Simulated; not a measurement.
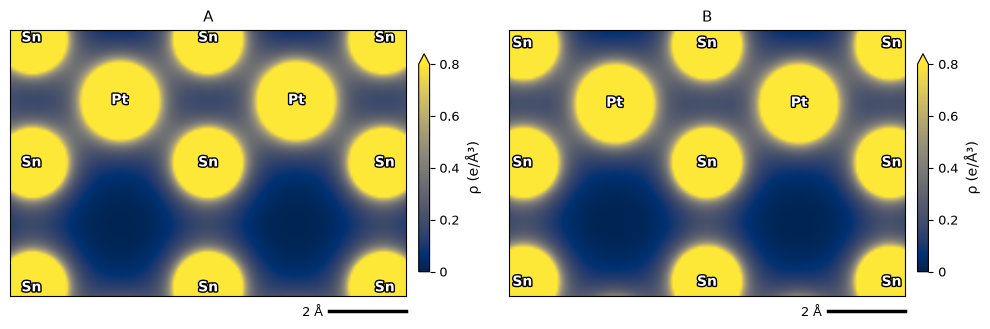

Sn2Pt. The valence pseudo-density of two cells that differ in size and shape, on the (100) plane of each (indices in the axes of the calculation cell), at one length scale and on one colour scale: B has 23.4 Å³ an atom and A 22.4.

Computed with an electronic-structure code, DFT PBEsol, scalar-relativistic, plane waves, PAW.

Core electrons are frozen (PAW), and the valence fields are smoothed inside the atomic spheres.

Q: What changes from the larger cell to the smaller?

A: From the larger cell to the smaller, Sn–Pt goes from 2.84 to 2.80 Å, and the density at its midpoint from 0.34 to 0.36 e/Å³; the pressure goes from −3.8 to −0.1 GPa.

Wall times with 6 atoms in the input: PBEsol single point, 36 s; PBEsol cell relaxation, 3 min. They ran on one thread of Arm Neoverse V1. This isn't a like-for-like benchmark. The hosts were shared, and the program was a development build.
